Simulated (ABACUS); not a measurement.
# AlN: 7 runs along one coordinate

System: AlN (F-43m, 2 atoms in the cell).
Method: Kohn-Sham DFT of a periodic cell, PBE, PseudoDojo NC SR 0.4.1 PBE standard, no spin polarisation (ABACUS 3.10.1).

The 7 runs differ only in the geometry, by an even scaling of the cell at fixed fractional positions. The structure derives from a Materials Project entry.

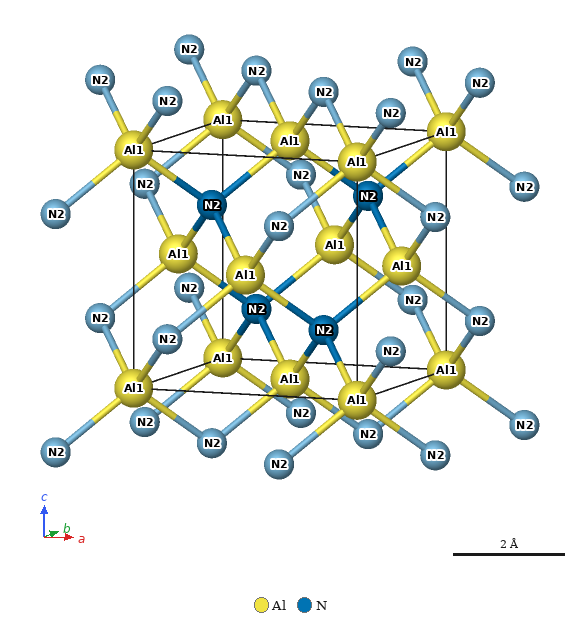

Figure 1. The structure of run 4 (ball-and-stick view of the cell 4 times as large as that of the calculation, set on its symmetry axes, seen slightly off an axis; neighbours outside the cell are drawn fainter; atoms are numbered from 1 in the order of the input).

**The input of run 4**
```
INPUT_PARAMETERS
suffix              AlN
calculation         scf
basis_type          pw
pseudo_dir          ./
symmetry            1
dft_functional      pbe
ecutwfc             84
pseudo_rcut         10
nspin               1
nbands              8
ks_solver           dav
smearing_method     fd
smearing_sigma      0.00367493
scf_thr             1e-08
scf_nmax            100
mixing_type         broyden
mixing_beta         0.7
cal_force           1
cal_stress          1
kpar                4
```

**File STRU of run 4**
```
ATOMIC_SPECIES
Al 26.9815 Al.upf
N 14.0070 N.upf

LATTICE_CONSTANT
1.8897261246

LATTICE_VECTORS
0.0000000000 2.1839935596 2.1839935596
2.1839935596 0.0000000000 2.1839935596
2.1839935596 2.1839935596 0.0000000000

ATOMIC_POSITIONS
Direct

Al
0.0
1
0.0000000000 0.0000000000 0.0000000000 1 1 1

N
0.0
1
0.2500000000 0.2500000000 0.2500000000 1 1 1
```

**File KPT of run 4**
```
K_POINTS
0
Gamma
10 10 10 0 0 0
```

Command:
```bash
OMP_NUM_THREADS=1 mpirun -np 4 abacus > log
```

Lattice vectors (Å) and fractional positions of run 4:
```
   0.000000    2.183994    2.183994
   2.183994    0.000000    2.183994
   2.183994    2.183994    0.000000
Al  0.000000  0.000000  0.000000
N   0.250000  0.250000  0.250000
```

Run 3 differs from it as follows:
```diff
-0.0000000000 2.1839935596 2.1839935596
-2.1839935596 0.0000000000 2.1839935596
-2.1839935596 2.1839935596 0.0000000000
+0.0000000000 2.1693354430 2.1693354430
+2.1693354430 0.0000000000 2.1693354430
+2.1693354430 2.1693354430 0.0000000000
```

**Results, with one run withheld**

| run | volume per atom (Å³) | free energy per atom, from the lowest run given (meV) | pressure (GPa) | gap on the mesh (eV) |
| --- | --- | --- | --- | --- |
| 1 | 9.792 | 47.91 | 19.13 | 3.35 |
| 2 | 10.001 | 26.56 | 13.76 | 3.34 |
| 3 | 10.209 | ? | ? | ? |
| 4 | 10.417 | 3.19 | 4.49 | 3.32 |
| 5 | 10.626 | 0.00 | 0.48 | 3.31 |
| 6 | 10.834 | 1.78 | −3.16 | 3.30 |
| 7 | 11.042 | 8.08 | −6.47 | 3.29 |

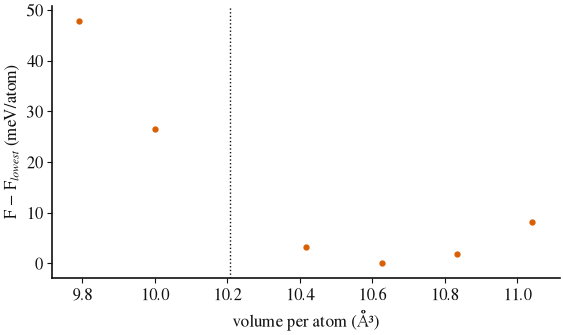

Figure 2. Free energy per atom of the runs given; the dotted line marks run 3.

Estimate the energy of run 3 from the others.

A cubic polynomial in V^(−2/3) (the Birch–Murnaghan form), fitted to the 6 runs given, misses them by at most 0.02 meV per atom. With x = V^(−2/3) − 0.20940 Å⁻², it reads F = 2.6961 + 1927.4 x + 3.3774e+05 x² − 2.0904e+05 x³ (meV per atom). At run 3 it gives 11.88 meV per atom, and the run itself gives 11.86. The slope of the fit gives a pressure −dF/dV of 8.92 GPa there, and the run prints 8.89 GPa. The fit has its minimum at 10.652 Å³ per atom, where V d²F/dV² gives 194 GPa: the bulk modulus at this level, since symmetry fixes the shape and the positions. The gap on the mesh goes, without turning, from 3.35 eV in run 1 to 3.29 eV in run 7; run 3 has 3.33 eV. These are gaps of this functional on this mesh, which can miss the band edges; they aren't the measured gap.

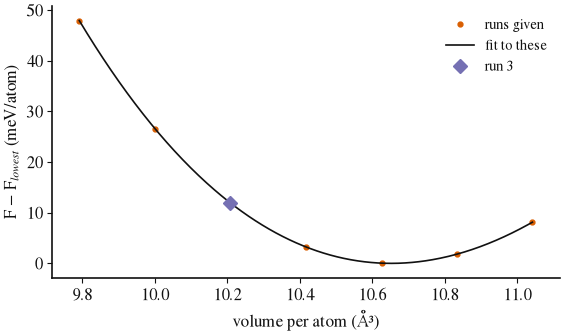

Figure 3. The fit and the withheld run.

**Some lines of the output (run 3)**
```
[...]
                             Volume (A^3) = 20.4178
 E_Fermi        0.4333337994         5.8958088080
 E_Fermi        0.7039092961         9.5771773025
 E_Fermi        0.6950569333         9.4567347267
 E_Fermi        0.7014176908         9.5432772735
 E_Fermi        0.7016126693         9.5459300918
 E_Fermi        0.7021976606         9.5538893058
 E_Fermi        0.7020250470         9.5515407784
 E_KS(sigma->0) -25.5839742926       -348.0878278654
 E_Fermi        0.7019998608         9.5511981023
 final etot is -348.08782787 eV
 EFERMI = 9.5511981023 eV
 TOTAL-PRESSURE: 88.879839 KBAR
 !FINAL_ETOT_IS -348.0878278654523115 eV
```

Cost: 7 timed runs behind this (PBE equation of state; inputs of 2 atoms) needed 1.7 to 1.9 s of wall time each (median 1.9 s), on 4 MPI ranks of AMD EPYC 9R45 (Zen 5). The hosts were shared with other jobs, which can slow a run.
